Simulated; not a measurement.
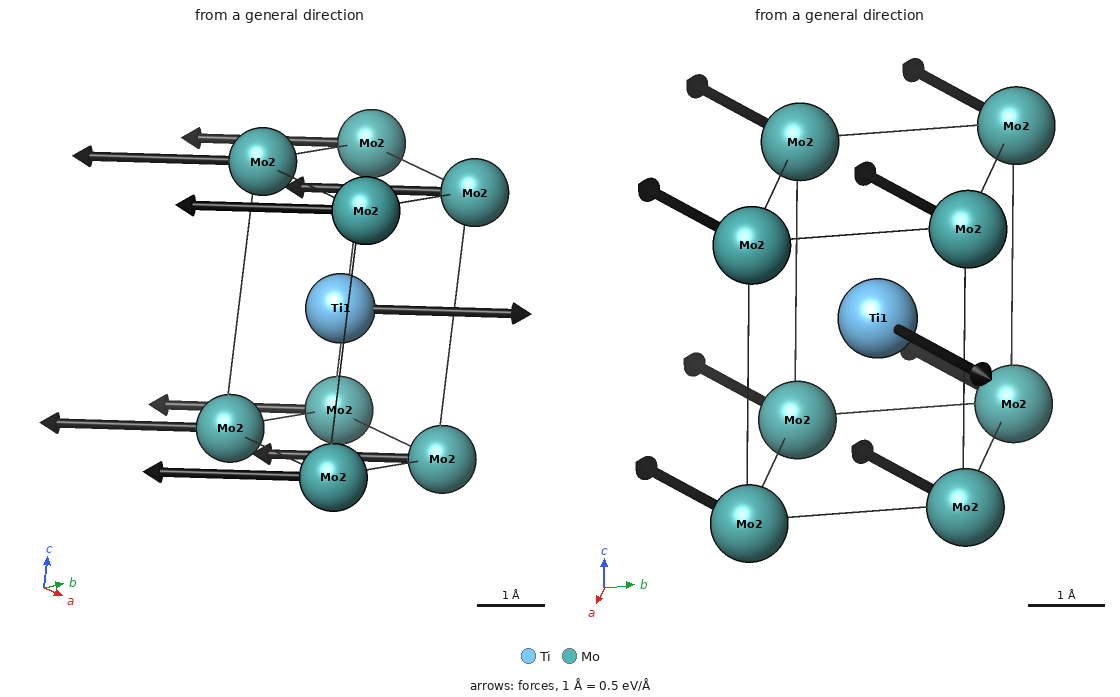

A spheres-only picture of a crystal structure, seen from two general directions. One simulation cell is framed, with atoms on its boundary repeated. The arrows are the computed forces on the atoms.

System: TiMo. The calculation used DFT PBE, scalar-relativistic, plane waves, PAW, with a 420 eV plane-wave basis, Brillouin-zone sampling on a 14×14×10 mesh, Gaussian smearing of 0.1 eV, no spin polarisation.

**Is the structure at a minimum of the energy?**

No. The atoms still feel forces of up to about 1.2 eV/Å, far above a usual threshold of 0.01 to 0.03 eV/Å.

**Which atom is pushed hardest?**

Ti1 and Mo2, about 1.2 eV/Å.

Starting structure: a structure listed in the Materials Project. The cell was then strained or its atoms displaced on purpose. It was run through an electronic-structure code as a DFT input.

The PBE single point behind this (2 atoms in its input) took 21 s (wall time) on one thread (processor not recorded). Command: `dft run input.yaml --threads 1 --pin off --max-ram 1331MiB --backend cpu --events-out ev --progress --plain --runs-dir out`. The program was a development build.
